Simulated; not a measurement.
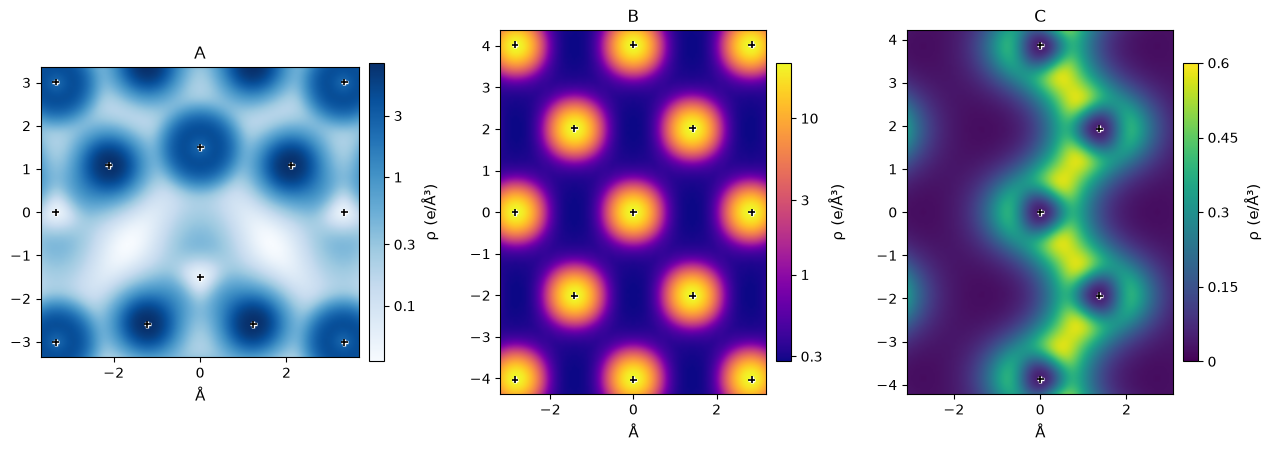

The valence charge density (pseudo) of 3 systems, each on a plane through atoms (crosses mark nuclei in the plane).

Theory: DFT PBE, scalar-relativistic, plane waves, PAW.

System 1: Si, the (011) plane of the conventional cell. Space group Fd-3m; a cell that goes back to a database of computed crystals (as listed there, or changed since), not necessarily the ambient phase.

```cif
data_structure
_symmetry_space_group_name_H-M 'P 1'
_symmetry_Int_Tables_number 1
_cell_length_a 5.4701
_cell_length_b 5.4701
_cell_length_c 5.4701
_cell_angle_alpha 90.000
_cell_angle_beta 90.000
_cell_angle_gamma 90.000
_cell_volume 163.68
loop_
_atom_site_label
_atom_site_type_symbol
_atom_site_fract_x
_atom_site_fract_y
_atom_site_fract_z
_atom_site_occupancy
Si1 Si 0.25000 0.25000 0.25000 1
Si2 Si 0.75000 0.75000 0.25000 1
Si3 Si 0.75000 0.25000 0.75000 1
Si4 Si 0.25000 0.75000 0.75000 1
Si5 Si 0.00000 0.00000 0.00000 1
Si6 Si 0.50000 0.50000 0.00000 1
Si7 Si 0.50000 0.00000 0.50000 1
Si8 Si 0.00000 0.50000 0.50000 1
```

System 2: Cr, the (101) plane of the conventional cell. Space group Im-3m; computed without spin polarisation.

```cif
data_structure
_symmetry_space_group_name_H-M 'P 1'
_symmetry_Int_Tables_number 1
_cell_length_a 2.8478
_cell_length_b 2.8478
_cell_length_c 2.8478
_cell_angle_alpha 90.000
_cell_angle_beta 90.000
_cell_angle_gamma 90.000
_cell_volume 23.10
loop_
_atom_site_label
_atom_site_type_symbol
_atom_site_fract_x
_atom_site_fract_y
_atom_site_fract_z
_atom_site_occupancy
Cr1 Cr 0.00000 0.00000 0.00000 1
Cr2 Cr 0.50000 0.50000 0.50000 1
```

System 3: ZrSiO$_{4}$, the (010) plane of the conventional cell. Space group I4₁/amd; a cell that goes back to a database of computed crystals (as listed there, or changed since), not necessarily the ambient phase; started from the database_141 prototype, which need not be the ambient phase.

```
Zr Si O
1.0
     6.67748    0.00000    0.00000
     0.00000    6.67748    0.00000
     0.00000    0.00000    6.02369
Zr Si O
4 4 16
Cartesian
  0.0000 0.0000 0.0000
  3.3387 3.3387 3.0118
  0.0000 3.3387 1.5059
  3.3387 0.0000 4.5178
  0.0000 0.0000 3.0118
  3.3387 3.3387 0.0000
  3.3387 0.0000 1.5059
  0.0000 3.3387 4.5178
  0.0000 5.4504 1.9256
  3.3387 2.1117 4.9374
  4.5658 0.0000 0.4197
  1.2271 3.3387 3.4315
  2.1117 0.0000 0.4197
  5.4504 3.3387 3.4315
  0.0000 1.2271 1.9256
  3.3387 4.5658 4.9374
  2.1117 3.3387 1.0863
  5.4504 0.0000 4.0981
  3.3387 1.2271 2.5922
  0.0000 4.5658 5.6040
  0.0000 2.1117 5.6040
  3.3387 5.4504 2.5922
  1.2271 0.0000 4.0981
  4.5658 3.3387 1.0863
```

Match each panel to its system.

Answer. Panel A is system 3, ZrSiO$_{4}$: the plane holds Zr, Si and O. Si–O (1.64 Å): ρ is about 1.2 e/Å³ halfway. Panel B is system 2, Cr: the plane holds Cr. Cr–Cr (2.47 Å): ρ is about 0.38 e/Å³ halfway. Panel C is system 1, Si: the plane holds Si. Si–Si (2.37 Å): the density is about 0.56 e/Å³ at the midpoint.

Timing: 3 timed runs behind this (PBE cell relaxation) took 2.1 to 79 s of wall time each, on 1 to 4 threads of various Arm Neoverse and Intel Xeon processors. Launch command of the longest: `dft run input.yaml --threads 1 --pin off --max-ram 2560MiB --backend cpu --events-out ev --progress --plain --runs-dir out`. The hosts were shared with other jobs. The program was a development build.
